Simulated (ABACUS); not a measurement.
Geometry relaxation of Ge (part 1 of 4)

The run: geometry relaxation of Ge (2 atoms in the cell). Method and program: Kohn-Sham DFT of a periodic cell, TASK, SG15 ONCV 1.2 PBE, no spin polarisation (ABACUS 3.10.1).

The structure derives from an entry of the Crystallography Open Database.

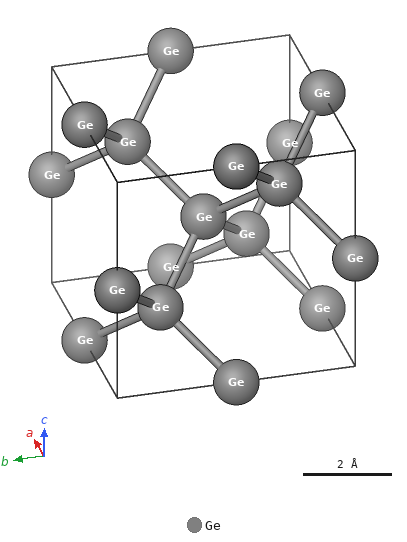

*The starting structure (ball-and-stick view of the cell 4 times as large as that of the calculation, set on its symmetry axes, seen at an oblique angle).*

Near neighbours in the crystal (not all of them lie inside the picture): Ge has 4 Ge at 2.45 Å.

### Input
```
INPUT_PARAMETERS
suffix              Ge
calculation         cell-relax
basis_type          pw
pseudo_dir          ./
latname             fcc
symmetry            1
dft_functional      MGGA_X_TASK+LDA_C_PW
ecutwfc             91
pseudo_rcut         10
nspin               1
nbands              18
ks_solver           dav
smearing_method     fd
smearing_sigma      0.00367493
scf_thr             1e-08
scf_nmax            100
mixing_type         broyden
mixing_beta         0.7
cal_force           1
cal_stress          1
mixing_tau          1
relax_nmax          60
force_thr_ev        0.01
relax_method        cg
out_stru            1
stress_thr          1
kpar                4
```

### File STRU
```
ATOMIC_SPECIES
Ge 72.6300 Ge_ONCV_PBE-1.2.upf

LATTICE_CONSTANT
10.6917302624

ATOMIC_POSITIONS
Direct

Ge
0.0
2
0.2500000000 0.2500000000 0.2500000000 1 1 1
0.5000000000 0.5000000000 0.5000000000 1 1 1
```

### File KPT
```
K_POINTS
0
Gamma
5 5 5 0 0 0
```

Run on 4 threads of Intel Xeon (Granite Rapids), 16 GiB of memory available, shared host.

Run as:
```bash
OMP_NUM_THREADS=1 mpirun -np 4 abacus > log
```

### Output
```
ABACUS v3.10.1

               Atomic-orbital Based Ab-initio Computation at UStc

 ------------------------------------------------------------------------------------

 READING GENERAL INFORMATION
                           global_out_dir = OUT.Ge/
                           global_in_card = INPUT
                               pseudo_dir = ./
                              orbital_dir =
                                    DSIZE = 4
                                    GSIZE = 1

 READING UNITCELL INFORMATION
                                    ntype = 1
                  lattice constant (Bohr) = 10.6917
              lattice constant (Angstrom) = 5.65782

 READING ATOM TYPE 1
                               atom label = Ge
                      L=0, number of zeta = 1
                      L=1, number of zeta = 1
                      L=2, number of zeta = 1
             number of atom for this type = 2

                        TOTAL ATOM NUMBER = 2
DIRECT COORDINATES
    atom                   x                   y                   z     mag                  vx                  vy                  vz
taud_Ge1            0.2500000000        0.2500000000        0.2500000000  0.0000        0.0000000000        0.0000000000        0.0000000000
taud_Ge2            0.5000000000        0.5000000000        0.5000000000  0.0000        0.0000000000        0.0000000000        0.0000000000

                          Volume (Bohr^3) = 305.551
                             Volume (A^3) = 45.278

 Lattice vectors: (Cartesian coordinate: in unit of a_0)
                 -0.5                  +0                +0.5
                   +0                +0.5                +0.5
                 -0.5                +0.5                  +0
 Reciprocal vectors: (Cartesian coordinate: in unit of 2 pi/a_0)
                   -1                  -1                  +1
                   +1                  +1                  +1
                   -1                  +1                  -1
 The esolver type has been set to : ksdft_pw

                PAO radial cut off (Bohr) = 10

 Read in pseudopotential file is Ge_ONCV_PBE-1.2.upf
                     pseudopotential type = NC
          exchange-correlation functional = PBE
                 nonlocal core correction = 0
                        valence electrons = 14
                                     lmax = 2
                           number of zeta = 0
                     number of projectors = 6
                           L of projector = 0
                           L of projector = 0
                           L of projector = 1
                           L of projector = 1
                           L of projector = 2
                           L of projector = 2
 XC functional updated to : MGGA_X_TASK+LDA_C_PW
          exchange-correlation functional = MGGA_X_TASK+LDA_C_PW
     initial pseudo atomic orbital number = 0

 SETUP THE ELECTRONS NUMBER
            electron number of element Ge = 14
      total electron number of element Ge = 28
            AUTOSET number of electrons:  = 28
                           occupied bands = 14
                                   NBANDS = 18
                                   NLOCAL = 18

%%%%%%%%%%%%%%%%%%%%%%%%%%%%%%%%%%%%%%%%%%%%%%%%%%%%%%%%%%%%%%%%%%%%%%%%%%%%%%%%%%%%%%%%%%%%%%%%%%%%%%%%%%
 Warning: the number of valence electrons in pseudopotential > 4 for Ge: [Ar] 3d10 4s2 4p2
 Pseudopotentials with additional electrons can yield (more) accurate outcomes, but may be less efficient.
 If you're confident that your chosen pseudopotential is appropriate, you can safely ignore this warning.
%%%%%%%%%%%%%%%%%%%%%%%%%%%%%%%%%%%%%%%%%%%%%%%%%%%%%%%%%%%%%%%%%%%%%%%%%%%%%%%%%%%%%%%%%%%%%%%%%%%%%%%%%%

 SETUP THE PLANE WAVE BASIS
 energy cutoff for charge/potential (unit:Ry) = 364
            fft grid for charge/potential = [ 45, 45, 45 ]
                        fft grid division = [ 1, 1, 1 ]
        big fft grid for charge/potential = [ 45, 45, 45 ]
                                     nbxx = 91125
                                     nrxx = 91125

 SETUP PLANE WAVES FOR CHARGE/POTENTIAL
                    number of plane waves = 35749
                         number of sticks = 1417

 PARALLEL PW FOR CHARGE/POTENTIAL
     PROC   COLUMNS(POT)             PW
        1           1417          35749
 --------------- sum -------------------
        1           1417          35749
                            number of |g| = 353
                                  max |g| = 1051
                                  min |g| = 0

----------- Double Check Mixing Parameters Begin ------------
mixing_type: broyden
mixing_beta: 0.7
mixing_gg0: 1
mixing_gg0_min: 0.1
mixing_ndim: 8
----------- Double Check Mixing Parameters End ------------

 LATTICE VECTORS: (CARTESIAN COORDINATE: IN UNIT OF A0)
                 -0.5                  +0                +0.5
                   +0                +0.5                +0.5
                 -0.5                +0.5                  +0
                       right hand lattice = 1
                                   NORM_A = 0.707107
                                   NORM_B = 0.707107
                                   NORM_C = 0.707107
                           ALPHA (DEGREE) = 60
                           BETA  (DEGREE) = 60
                           GAMMA (DEGREE) = 60

 The lattice vectors have been changed (STRU_SIMPLE.cif)

(for optimal symmetric configuration:)
                             BRAVAIS TYPE = 3
                     BRAVAIS LATTICE NAME = 03. Cubic F (face-centered)
                                    ibrav = 3
                                    IBRAV = 3
                                  BRAVAIS = FACE CENTERED CUBIC
                       LATTICE CONSTANT A = 1
Original cell was already a primitive cell.
                        ROTATION MATRICES = 48
              PURE POINT GROUP OPERATIONS = 24
                   SPACE GROUP OPERATIONS = 48
                                       C2 = 3
                                       C3 = 8
                                       C4 = 0
                                       C6 = 0
                                       S1 = 6
                                       S3 = 0
                                       S4 = 6
                                       S6 = 0
                              POINT GROUP = T_d
               POINT GROUP IN SPACE GROUP = O_h

 SETUP K-POINTS
                                    nspin = 1
                   Input type of k points = Monkhorst-Pack(Gamma)
                                   nkstot = 125
                       right hand lattice = 1
(for reciprocal lattice: )
                             BRAVAIS TYPE = 2
                     BRAVAIS LATTICE NAME = 02. Cubic I (body-centered)
                                    ibrav = 2
                       right hand lattice = 1
(for k-lattice: )
                             BRAVAIS TYPE = 2
                     BRAVAIS LATTICE NAME = 02. Cubic I (body-centered)
                                    ibrav = 2
                       right hand lattice = 1
                        ROTATION MATRICES = 48
                               nkstot_ibz = 10
K-POINTS REDUCTION ACCORDING TO SYMMETRY
     IBZ    DIRECT_X    DIRECT_Y    DIRECT_Z  WEIGHT  ibz2bz
       1  0.00000000  0.00000000  0.00000000  0.0080       0
       2  0.20000000  0.20000000  0.20000000  0.0640       1
       3  0.40000000  0.40000000  0.40000000  0.0640       2
       4  0.20000000  0.20000000  0.00000000  0.0480       6
       5  0.40000000  0.40000000  0.20000000  0.1920       7
       6 -0.40000000  0.40000000  0.40000000  0.1920       8
       7  0.40000000  0.20000000  0.20000000  0.0960       9
       8  0.40000000  0.40000000  0.00000000  0.0480      12
       9 -0.20000000  0.40000000  0.40000000  0.0960      13
      10 -0.40000000  0.40000000  0.20000000  0.1920      38

                               nkstot now = 10
[... K-POINTS DIRECT COORDINATES: 10 rows ...]

           k-point number in this process = 3
       minimum distributed K point number = 2
[... stars of the k points ...]

[... K-POINTS CARTESIAN COORDINATES: 3 rows ...]

[... K-POINTS DIRECT COORDINATES: 3 rows ...]

 SETUP PLANE WAVES FOR WAVE FUNCTIONS
     energy cutoff for wavefunc (unit:Ry) = 91
              fft grid for wave functions = [ 45, 45, 45 ]
                    number of plane waves = 5029
                         number of sticks = 379

 PARALLEL PW FOR WAVE FUNCTIONS
     PROC   COLUMNS(POT)             PW
        1            379           5029
 --------------- sum -------------------
        1            379           5029

 SETUP NONLOCAL PSEUDOPOTENTIALS IN PLANE WAVE BASIS
 Ge non-local projectors:
 projector 1 L=0
 projector 2 L=0
 projector 3 L=1
 projector 4 L=1
 projector 5 L=2
 projector 6 L=2
      TOTAL NUMBER OF NONLOCAL PROJECTORS = 36

 Init Non-Local PseudoPotential table :
 Init Non-Local-Pseudopotential done.

                                     npwx = 4500

 -------------------------------------------
 STEP OF RELAXATION : 1
 -------------------------------------------
                                 init_chg = atomic

 PW ALGORITHM --------------- ION=   1  ELEC=   1--------------------------------
 Notice: Threshold on eigenvalues was too large.
 hsover_error=0.28 > DRHO=0.168699
 Origin diag ethr = 0.01
 New diag ethr = 0.000602497

 Density error is 0.160896063475
                          Error Threshold = 0.000602497310531
----------------------------------------------------------
     Energy           Rydberg                 eV
----------------------------------------------------------
 E_KohnSham     -274.8200600987      -3739.1187420443
 E_Harris       -272.7415545486      -3710.8392232392
 E_Fermi        0.8828361732         12.0116023567
----------------------------------------------------------

 PW ALGORITHM --------------- ION=   1  ELEC=   2--------------------------------

 Density error is 0.0137588347548
                          Error Threshold = 0.000574628798123
----------------------------------------------------------
     Energy           Rydberg                 eV
----------------------------------------------------------
 E_KohnSham     -276.2833990584      -3759.0284900017
 E_Harris       -273.1388340367      -3716.2444879758
 E_Fermi        0.9270036895         12.6125322449
----------------------------------------------------------

 PW ALGORITHM --------------- ION=   1  ELEC=   3--------------------------------

 Density error is 0.000483709081651
                          Error Threshold = 4.91386955527e-05
----------------------------------------------------------
     Energy           Rydberg                 eV
----------------------------------------------------------
 E_KohnSham     -276.4726582392      -3761.6034932591
 E_Harris       -275.9187937701      -3754.0677805597
 E_Fermi        0.9357102211         12.7309906841
----------------------------------------------------------

 PW ALGORITHM --------------- ION=   1  ELEC=   4--------------------------------

 Density error is 9.41281265097e-05
                          Error Threshold = 1.72753243447e-06
----------------------------------------------------------
     Energy           Rydberg                 eV
----------------------------------------------------------
 E_KohnSham     -276.5083793466      -3762.0895038587
 E_Harris       -276.3898700589      -3760.4771022810
 E_Fermi        0.9409988365         12.8029459881
----------------------------------------------------------

 PW ALGORITHM --------------- ION=   1  ELEC=   5--------------------------------

 Density error is 3.785403303e-06
                          Error Threshold = 3.36171880392e-07
----------------------------------------------------------
     Energy           Rydberg                 eV
----------------------------------------------------------
 E_KohnSham     -276.5183642650      -3762.2253556439
 E_Harris       -276.5048862098      -3762.0419772942
 E_Fermi        0.9443477471         12.8485102545
----------------------------------------------------------

 PW ALGORITHM --------------- ION=   1  ELEC=   6--------------------------------

 Density error is 7.36025050664e-07
                          Error Threshold = 1.35192975107e-08
----------------------------------------------------------
     Energy           Rydberg                 eV
----------------------------------------------------------
 E_KohnSham     -276.5167060011      -3762.2027938061
 E_Harris       -276.5186097164      -3762.2286951813
 E_Fermi        0.9450900766         12.8586101651
----------------------------------------------------------

 PW ALGORITHM --------------- ION=   1  ELEC=   7--------------------------------

 Density error is 3.11925683267e-08
                          Error Threshold = 2.62866089523e-09
----------------------------------------------------------
     Energy           Rydberg                 eV
----------------------------------------------------------
 E_KohnSham     -276.5180138303      -3762.2205877353
 E_Harris       -276.5155791112      -3762.1874616816
 E_Fermi        0.9453403458         12.8620152520
----------------------------------------------------------

 PW ALGORITHM --------------- ION=   1  ELEC=   8--------------------------------

 Density error is 5.93602336799e-09
                          Error Threshold = 1.11402029738e-10
----------------------------------------------------------
     Energy           Rydberg                 eV
----------------------------------------------------------
 E_KohnSham     -276.5183379106      -3762.2249970739
 E_KS(sigma->0) -276.5182050333      -3762.2231891850
 E_Harris       -276.5181362064      -3762.2222527467
 E_band         -10.4616000382       -142.3373707168
 E_one_elec     -128.7601992478      -1751.8723853850
 E_Hartree      78.2603229845        1064.7863199102
 E_xc           -28.5174376918       -387.9996449687
 E_Ewald        -197.5007582009      -2687.1356708527
 E_entropy(-TS) -0.0002657547        -0.0036157777
 E_descf        0.0000000000         0.0000000000
 E_exx          0.0000000000         0.0000000000
 E_Fermi        0.9453472845         12.8621096585
----------------------------------------------------------

 charge density convergence is achieved
 final etot is -3762.2249971 eV
 EFERMI = 12.862109659 eV

 STATE ENERGY(eV) AND OCCUPATIONS    NSPIN == 1
[... levels at 3 further k points ...]

------------------------------------------------------------------------------------------
 TOTAL-FORCE (eV/Angstrom)
------------------------------------------------------------------------------------------
                       Ge1         0.0000000000         0.0000000000         0.0000000000
                       Ge2         0.0000000000         0.0000000000         0.0000000000
------------------------------------------------------------------------------------------

----------------------------------------------------------------
 TOTAL-STRESS (KBAR)
----------------------------------------------------------------
      3321.7463717068         0.0000000000         0.0000000000
         0.0000000000      3321.7463717068         0.0000000000
         0.0000000000         0.0000000000      3321.7463717068
----------------------------------------------------------------
 TOTAL-PRESSURE: 3321.746372 KBAR

 Largest gradient in force is 0.000000 eV/A.
 Threshold is 0.010000 eV/A.

 Largest gradient in stress is 3321.746372 kbar.
 Threshold is 1.000000 kbar.
```

The TASK cell relaxation behind this (2 atoms in its input) took 2.3 min of wall time on 4 MPI ranks of Intel Xeon 6975P-C (Granite Rapids). The machine was shared, so the time is rough.
